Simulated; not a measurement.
# Field-gradient calculation, with input and output: ZrSe2

System: ZrSe2 (3 atoms in the cell).
Method: DFT, PBE, plane waves, PAW, no spin polarisation.

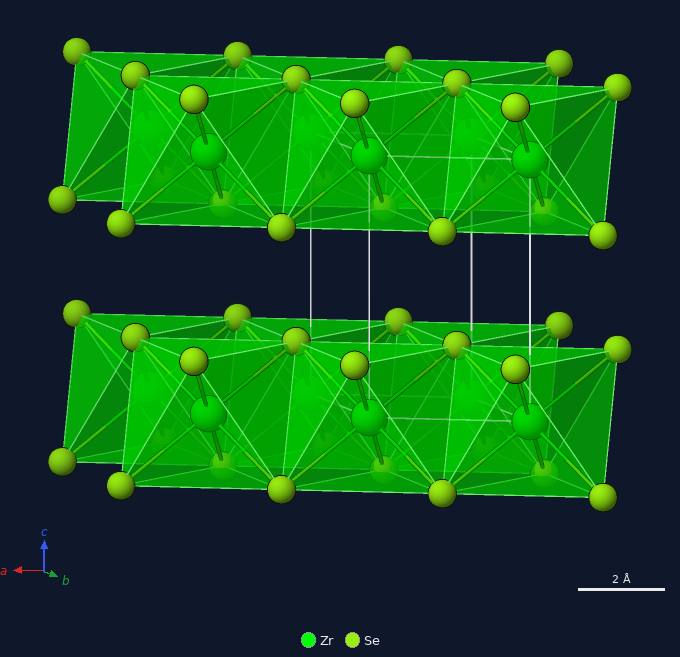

Fig. 1: The input geometry (polyhedral view of the cell of the calculation, repeated 2 × 1 × 1, seen at an oblique angle; polyhedra are completed across the faces of the cell).

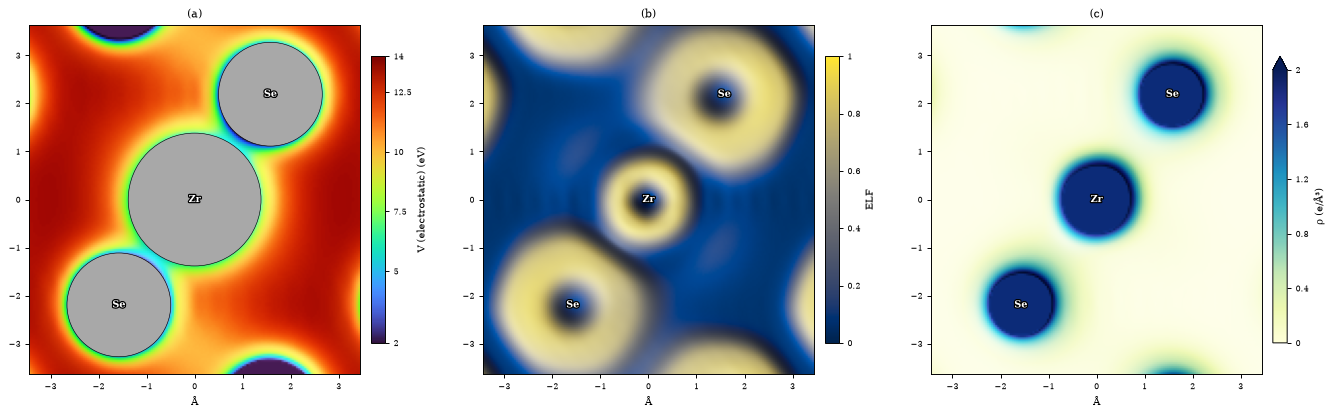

Fig. 2: (a) electrostatic potential (local pseudopotential plus Hartree) felt by an electron; (b) ELF; (c) valence pseudo-density on the (110) plane of the conventional cell. Grey discs, where drawn, cover atomic cores. The plane passes through Zr and Se nuclei. Zr–Se (2.70 Å): ρ is about 0.39 e/Å³ halfway; the ELF is about 0.45 at the midpoint. Away from the nuclei the density in this plane falls to 0.009 e/Å³ at its lowest. The strong features right at Zr lie inside the PAW spheres (semicore, d or f shells) and say nothing about bonding. Outside the cores the potential energy rises away from the atoms and is highest about 2.6 Å from the nearest atoms; outside the discs it spans about 11 eV, and its zero is arbitrary. The fields are those of the smooth PAW valence density.

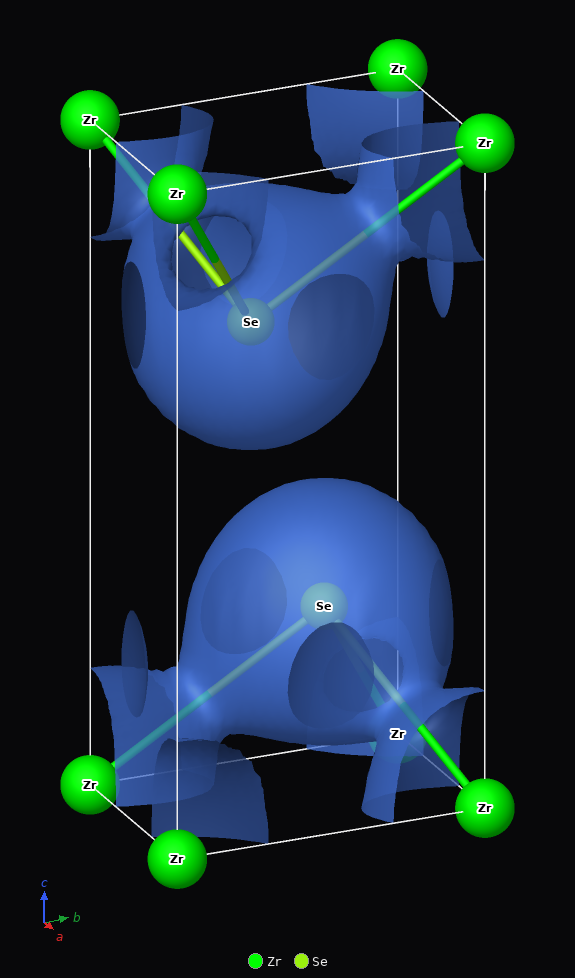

Fig. 3: Isosurface of the valence pseudo-density at 0.3 e/Å³ (blue), seen slightly off an axis. Sticks mark near contacts. The outline is the cell set on symmetry axes. At this value the density is joined into sheets; it holds about 85 % of the electrons treated as valence (semicore included). On the grid the lowest density along these lines, outside the cores, is 0.38 e/Å³ (Zr–Se, 2.70 Å).

The input that produced these results follows, with the program's output.

## Input file
```yaml
crystal:
  lattice:
    - [3.798, 0.0, 0.0]
    - [-1.899, 3.2891644836, 0.0]
    - [0.0, 0.0, 6.192]
  atoms:
    - { symbol: Zr, position: [0.0, 0.0, 0.0] }
    - { symbol: Se, position: [0.3333333333, 0.6666666667, 0.2547370171] }
    - { symbol: Se, position: [0.6666666667, 0.3333333333, 0.7452629829] }
kpoints:
  mp_grid: { grid: [8, 8, 5] }
scf:
  occupations: { method: fermi_dirac, width: 0.02 }
hamiltonian:
  xc: pbe
  pseudopotentials: { kind: paw, frozen_core: stored }
output:
  forces: true
  stress: true
  populations: true
  efg: { quadrupole_moments_barn: { Zr: -0.176 } }
  write_density: true
  write_potential: true
  elf: true
  volumetric_format: npy
basis:
  ecutrho_ratio: 4
```

Launched with:
```bash
dft run input.yaml --threads 1 --pin off --max-ram 3072MiB --backend cpu --events-out ev --progress --plain --runs-dir out
```

## The program's output
```
Zr: output.efg is read without spin–orbit coupling, which moves field gradients at and beside such atoms by some per cent and up to a factor of two; PAW files take it under magnetization.noncollinear and magnetization.spin_orbit
Engine: dft, x86_64-unknown-linux-gnu
Pseudopotentials: kind: paw
Pseudopotential: Zr, paw, valence charge 12, recommended cutoff 420 eV (normal), Zr.paw
Pseudopotential: Se, paw, valence charge 16, recommended cutoff 420 eV (normal), Se.paw
Functional definition: PBE
  parameter kappa = 0.804
  parameter beta = 0.06672455060314922
  exchange = pbe_x(kappa = kappa, mu = beta*pi^2/3)
  correlation = pbe_c(beta = beta)
Crystal: 3 atoms, lattice volume = 77.352 Å³
Basis set: ecut = 420 eV, 1521 PW (Γ), exchange–correlation on 54×54×90 points (8 copies of the dense FFT grid, shifted against one another)
Bands: 27, of which v1, the nominal top of the filled ones, is band 22 counted from 1 (21 counted from 0)
Symmetry: 12 space group operations
Space group: P-3m1 (ITA 164), of the structure as read, at distance tolerance 4.3e-5 Å
k-points: 40 of 320
Non-local potential: Zr, projectors of the file, l = 0: 3, l = 1: 2, l = 2: 2, l = 3: 2
Non-local potential: Se, projectors of the file, l = 0: 2, l = 1: 2, l = 2: 3, l = 3: 1
PAW form: soft (Blöchl's): semilocal exchange-correlation on the pseudo side does not see the compensation charge
PAW one-centre angular grid: Zr, 590 points (default); XC on 64 Gauss nodes
PAW one-centre angular grid: Se, 590 points (default); XC on 64 Gauss nodes
Initial density: superposition of atomic densities (neutral atoms: chi_scale 0, normalization atom), corrected by the library's trained network
Initial wavefunctions: pseudopotential atomic-orbital guess
Functional: x = pbe(κ = 0.804, μ = 0.2195149727645171), c = pbe(β = 0.06672455060314922)
SCF iter   1: F=—  HF=-15126.045101 eV  |F-HF|=—  |Δ(HF+E_count)|=         —  Δρ=1.13e-3  dr2=7.85e-4  ethr=1.77e-3  ⟨swp⟩=6.3  Hψ=4174  notcnv=0
preconditioner: auto → Resta (q_TF=auto, 2.483 Å⁻¹)  ε∞=5.7  [insulator: Δε(μ)=0.344 eV  Ē_g=7.829 eV  σ=0.020 eV  W_gap=1.00  n_scr=22 (ndim 8)  ℏωp=16.9 eV  f_vac=0.059  D(μ)=0.00/eV (n_scr^D=0)  ε∞_Penn≈5.7]
SCF iter   2: F=—  HF=-15126.045364 eV  |F-HF|=—  |Δ(HF+E_count)|=   2.63e-4  Δρ=6.30e-4  dr2=2.01e-4  ethr=1.78e-6  ⟨swp⟩=2.1  Hψ=2439  notcnv=0  defer=24
SCF iter   3: F=—  HF=-15126.045501 eV  |F-HF|=—  |Δ(HF+E_count)|=   1.37e-4  Δρ=2.50e-4  dr2=5.11e-5  ethr=4.56e-7  ⟨swp⟩=2.0  Hψ=1898  notcnv=0  defer=24
SCF iter   4: F=—  HF=-15126.045526 eV  |F-HF|=—  |Δ(HF+E_count)|=   2.56e-5  Δρ=7.29e-5  dr2=5.79e-6  ethr=1.16e-7  ⟨swp⟩=2.0  Hψ=1366  notcnv=0  defer=24
SCF iter   5: F=—  HF=-15126.045529 eV  |F-HF|=—  |Δ(HF+E_count)|=   3.11e-6  Δρ=1.78e-5  dr2=3.98e-7  ethr=1.32e-8  ⟨swp⟩=2.8  Hψ=1771  notcnv=0  defer=24
SCF iter   6: F=-15126.045530 eV  HF=-15126.045530 eV  |F-HF|=2.63e-8  |Δ(HF+E_count)|=   2.39e-7  Δρ=5.12e-6  dr2=2.26e-8  ethr=2.27e-10  ⟨swp⟩=10.6  Hψ=7067  notcnv=0
SCF 1 converged in 6 iterations: F = -15126.045530 eV  dr2 = 2.26e-8
  greatest PAW one-centre occupation: 1.000 electrons in one spin orbital (limit 2), on the Se atom at site 2 (counted from 0), in its partial waves of l = 2
SCF converged after 6 iterations
Free energy (F): -15126.045530 eV
Harris-Foulkes:  -15126.045530 eV  (|F-HF|=2.63e-8)
Internal energy: -15126.045528 eV  (E = F + TS)
E sigma→0 (E₀):  -15126.045529 eV
Entropy (-TS):   -0.000002 eV (-0.001 meV/atom)
Fermi energy:    8.894572 eV
--- Per-component energies (eV) ---
  E_band       = -897.108291
  E_kinetic    = 569.618454
  E_local      = -5841.834319  (includes V_loc(G=0)·N_el)
  E_nonlocal   = -1114.013122
  E_hartree    = 2758.961444
  E_xc         = -370.977938
  E_vxc        = -388.373700  (∫ρ·V_xc dr)
  E_paw        = -6775.323113  (= ΣΔE_a)
  E_vpaw       = 359.568480  (= ΣTr[D̂ρ^β])
  E_aug_tail   = -0.001164  (compensation charges beyond the density's cutoff)
  E_ewald      = -4352.475770
  E_smearing   = -0.000002  (= −TS)
  E_closure    = -0.000000  (closes the sum)
  Σ components = -15126.045530   (vs F -15126.045530, Δ=0.00e0)
--- Forces (eV/Å), atoms counted from 1 ---
  atom   1  Zr     0.00000000     0.00000000     0.00000000
  atom   2  Se    -0.00000000     0.00000000    -0.01792837
  atom   3  Se    -0.00000000    -0.00000000     0.01792837
  max |Σ_I F_I| component: 4.63e-18 eV/Å
--- Stress (GPa, compression-positive) ---
        0.293043      -0.000000      -0.000000
        0.000000       0.293043      -0.000000
        0.000000      -0.000000       1.345209
  P = ⅓ Tr σ = 0.6438 GPa (6.438 kbar)
--- PAW observables at the nuclei: V_zz in 10²¹ V/m², potentials from the cell's mean, atoms counted from 1 ---
  atom   1  Zr V_zz =    -2.454276   η = 0.0000   by run symmetry: allowed   C_q = +10.4446 MHz
            electrostatic potential = -5921.172910 V   contact ρ = none
  atom   2  Se V_zz =    +0.057125   η = 0.0000   by run symmetry: allowed
            electrostatic potential = -4711.129158 V   contact ρ = none
  atom   3  Se V_zz =    +0.057125   η = 0.0000   by run symmetry: allowed
            electrostatic potential = -4711.129158 V   contact ρ = none
--- Band table (eV; the first three rows and the last of 40) ---
  k-point 0: bands = ["-40.7851", "-38.1740", "-38.1740", "-38.1738", "-38.1738", "-38.1693", "-38.1691", "-38.1660", "-38.1660", "-38.1660", "-38.1660", "-18.8236", "-18.7173", "-18.7173", "-4.4578", "-3.2277", "4.0388", "6.1001", "6.1001", "8.6914", "8.6914", "8.7427", "9.7866", "9.7866", "10.2161", "12.9097", "12.9097"]
  k-point 1: bands = ["-40.7851", "-38.1741", "-38.1741", "-38.1738", "-38.1738", "-38.1693", "-38.1691", "-38.1661", "-38.1661", "-38.1659", "-38.1659", "-18.8237", "-18.7173", "-18.7173", "-4.3811", "-3.3451", "4.3254", "6.1181", "6.1181", "7.9966", "8.6261", "8.6261", "9.7770", "9.7770", "10.4511", "13.0477", "13.0477"]
  k-point 2: bands = ["-40.7851", "-38.1741", "-38.1741", "-38.1737", "-38.1737", "-38.1692", "-38.1691", "-38.1661", "-38.1661", "-38.1659", "-38.1659", "-18.8239", "-18.7173", "-18.7173", "-4.2057", "-3.5840", "5.0040", "6.1484", "6.1484", "6.8626", "8.5238", "8.5238", "9.7608", "9.7608", "10.5942", "13.2823", "13.2823"]
  k-point 39: bands = ["-40.7744", "-38.1741", "-38.1740", "-38.1739", "-38.1712", "-38.1688", "-38.1688", "-38.1658", "-38.1657", "-38.1656", "-38.1656", "-18.8621", "-18.8128", "-18.7762", "-3.3604", "-3.2111", "4.7379", "5.0728", "5.7499", "6.2881", "6.6131", "6.9680", "10.2298", "11.0070", "11.0903", "13.0503", "13.8485"]
--- Löwdin populations: 3 sites ---
  site symbol       q [e]
     0     Zr     11.2530
     1     Se     16.3102
     2     Se     16.3102
  spilling = 0.002876 (of n_electrons = 44.000000)
```

## File populations.tsv
```
# site	symbol	l	j	q
# orbitals = lowdin
# n_electrons = 44.000000
# spilling = 0.002876
0	Zr	0_4S	-	1.970393
0	Zr	0_5S	-	0.537194
0	Zr	1_4P	-	5.995180
0	Zr	2_4D	-	2.750266
1	Se	0_4S	-	1.813528
1	Se	1_4P	-	4.496895
1	Se	2_3D	-	9.999783
2	Se	0_4S	-	1.813528
2	Se	1_4P	-	4.496895
2	Se	2_3D	-	9.999783
```

## File rho_z.tsv
```
# z_ang	rho[e/angstrom^3]
# format = dft-planar-average/11
# lattice	3.798000000	0.000000000	0.000000000
# lattice	-1.899000000	3.289164484	0.000000000
# lattice	0.000000000	0.000000000	6.192000000
# sites	3
# site	40	0.000000000	0.000000000	0.000000000
# site	34	0.000000000	2.192776322	1.577331610
# site	34	1.899000000	1.096388161	4.614668390
0.000000	7.022497e-1
0.137600	6.948540e-1
0.275200	6.622490e-1
0.412800	5.910102e-1
0.550400	4.956627e-1
0.688000	4.109298e-1
0.825600	3.689680e-1
0.963200	3.972175e-1
1.100800	5.304862e-1
1.238400	8.147428e-1
1.376000	1.226262e0
1.513600	1.552837e0
1.651200	1.526491e0
1.788800	1.161526e0
1.926400	7.327155e-1
2.064000	4.338012e-1
2.201600	2.701291e-1
2.339200	1.836556e-1
2.476800	1.318162e-1
2.614400	9.477814e-2
2.752000	6.890749e-2
2.889600	5.301691e-2
3.027200	4.545523e-2
3.164800	4.545523e-2
3.302400	5.301691e-2
3.440000	6.890749e-2
3.577600	9.477814e-2
3.715200	1.318162e-1
3.852800	1.836556e-1
3.990400	2.701291e-1
4.128000	4.338012e-1
4.265600	7.327155e-1
4.403200	1.161526e0
4.540800	1.526491e0
4.678400	1.552837e0
4.816000	1.226262e0
4.953600	8.147428e-1
5.091200	5.304862e-1
5.228800	3.972175e-1
5.366400	3.689680e-1
5.504000	4.109298e-1
5.641600	4.956627e-1
5.779200	5.910102e-1
5.916800	6.622490e-1
6.054400	6.948540e-1
```

## File v_z.tsv
```
# z_ang	v_es[eV]	v_tot[eV]
# format = dft-planar-average/11
# xc	pbe
# density_cutoff_ev	1680
# datasets	Zr=:simpson_from_first_knot:soft	Se=:simpson_from_first_knot:soft
# lattice	3.798000000	0.000000000	0.000000000
# lattice	-1.899000000	3.289164484	0.000000000
# lattice	0.000000000	0.000000000	6.192000000
# sites	3
# site	40	0.000000000	0.000000000	0.000000000
# site	34	0.000000000	2.192776322	1.577331610
# site	34	1.899000000	1.096388161	4.614668390
0.000000	-3.963712e0	-1.557705e1
0.137600	-3.547353e0	-1.514027e1
0.275200	-2.375430e0	-1.388833e1
0.412800	-6.682289e-1	-1.202628e1
0.550400	1.205965e0	-9.933546e0
0.688000	2.683590e0	-8.225215e0
0.825600	3.535759e0	-7.184325e0
0.963200	4.062040e0	-6.568172e0
1.100800	4.580025e0	-6.117299e0
1.238400	5.110946e0	-5.762232e0
1.376000	5.589966e0	-5.441536e0
1.513600	6.005114e0	-5.044607e0
1.651200	6.376129e0	-4.493423e0
1.788800	6.740766e0	-3.750716e0
1.926400	7.157174e0	-2.786218e0
2.064000	7.715359e0	-1.574484e0
2.201600	8.576859e0	-2.427845e-2
2.339200	9.837380e0	1.931001e0
2.476800	1.124670e1	4.037675e0
2.614400	1.231066e1	5.768039e0
2.752000	1.291646e1	6.948712e0
2.889600	1.325812e1	7.704258e0
3.027200	1.341599e1	8.071342e0
3.164800	1.341599e1	8.071342e0
3.302400	1.325812e1	7.704258e0
3.440000	1.291646e1	6.948712e0
3.577600	1.231066e1	5.768039e0
3.715200	1.124670e1	4.037675e0
3.852800	9.837380e0	1.931001e0
3.990400	8.576859e0	-2.427845e-2
4.128000	7.715359e0	-1.574484e0
4.265600	7.157174e0	-2.786218e0
4.403200	6.740766e0	-3.750716e0
4.540800	6.376129e0	-4.493423e0
4.678400	6.005114e0	-5.044607e0
4.816000	5.589966e0	-5.441536e0
4.953600	5.110946e0	-5.762232e0
5.091200	4.580025e0	-6.117299e0
5.228800	4.062040e0	-6.568172e0
5.366400	3.535759e0	-7.184325e0
5.504000	2.683590e0	-8.225215e0
5.641600	1.205965e0	-9.933546e0
5.779200	-6.682289e-1	-1.202628e1
5.916800	-2.375430e0	-1.388833e1
6.054400	-3.547353e0	-1.514027e1
```

## Results in brief

- outcome: converged
- space group (tolerance 0.01 Å): P-3m1 (164)
- electrons treated: 44
- free energy: −15126.0455 eV
- Fermi energy: 8.895 eV
- pressure: 0.64 GPa
- field gradient V_zz (10²¹ V/m²): Zr −2.45, Se 0.0571, Se 0.0571
- largest force (length of the vector), held atoms and coordinates included: 0.018 eV/Å
- hardware: 1 thread of Intel Xeon (Granite Rapids), 64 GiB of memory available, shared host
- wall time: 2.8 s
- peak memory: 0.46 GiB

## Remarks

Settings chosen away from the usual ones: basis.ecutrho_ratio = 4. The program warns: the field gradients leave out spin–orbit coupling.
